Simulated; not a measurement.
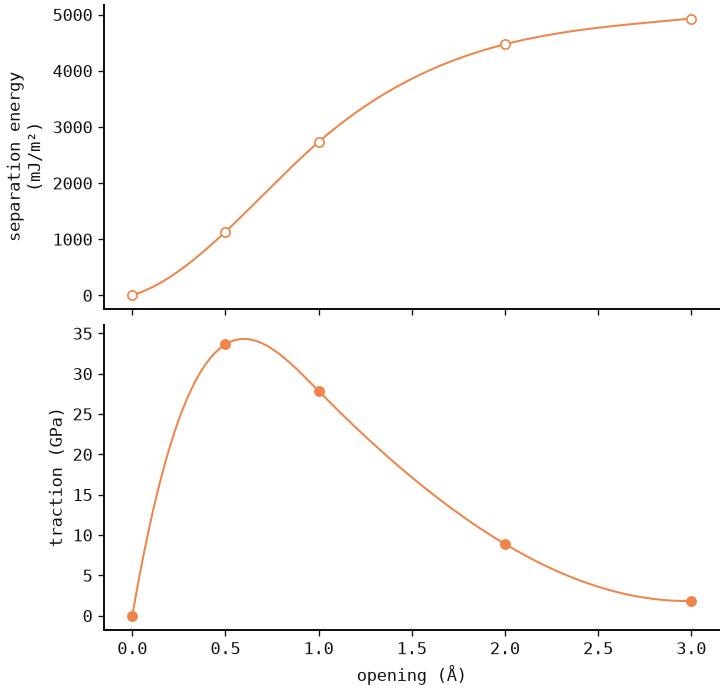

The figure shows the separation energy and traction against opening for Ni₃Ge, space group Pm-3m (No. 221).

The given structure:
```
CELL_PARAMETERS angstrom
0.00000 -3.52491 0.00000
0.00000 0.00000 -3.52491
10.57474 0.00000 0.00000
ATOMIC_POSITIONS crystal
Ni 0.00000 0.50000 0.91667
Ni 0.00000 0.50000 0.25000
Ni 0.00000 0.50000 0.58333
Ni 0.50000 0.50000 0.75000
Ni 0.50000 0.50000 0.08333
Ni 0.50000 0.50000 0.41667
Ni 0.50000 0.00000 0.91667
Ni 0.50000 0.00000 0.25000
Ni 0.50000 0.00000 0.58333
Ge 0.00000 0.00000 0.08333
Ge 0.00000 0.00000 0.41667
Ge 0.00000 0.00000 0.75000
```

Computed with an electronic-structure code: rigid opening of a crystal across a plane by lengthening cell vector c along the normal, one cut a cell, unrelaxed, by plane-wave density functional theory with PAW datasets, free energies less that of the undisturbed cell; scalar-relativistic. Level: PBEsol, no spin polarisation.

```json
{"setting": "wave cutoff", "value": "420 eV"}
{"setting": "k mesh", "value": "13×13×5"}
{"setting": "occupations", "value": "Gaussian"}
{"setting": "smearing width", "value": "0.15 eV"}
{"setting": "k shift", "value": "(0, 0, 0) (mesh steps)"}
{"setting": "start", "value": "relaxed"}
{"setting": "height of the cut", "value": "0 (fraction of cell vector c)"}
```

### How does the separation energy vary with opening?

It rises from 0.0 mJ/m² at opening 0.0 Å to 4929.1 mJ/m² at 3.0 Å.

### Read off the course of the traction.

It goes from −0.02 GPa at opening 0.0 Å to 1.81 GPa at 3.0 Å, not monotonically, with a high of 33.62 GPa at 0.5 Å.

Caveats: no spin polarisation, a magnetic state may lie lower.

Cost: 5 of the runs behind this (PBEsol single point; inputs of 12 atoms) took 1.7 to 3.3 min of wall time each (median 2.4 min), on 2 threads of Intel Xeon at 2.5 GHz (Skylake/Cascade Lake). Launch command: `dft run input.yaml --threads 2 --pin off --max-ram 5120MiB --backend cpu --events-out ev --progress --plain --runs-dir out`. The hosts were shared with other jobs. The program was a development build.
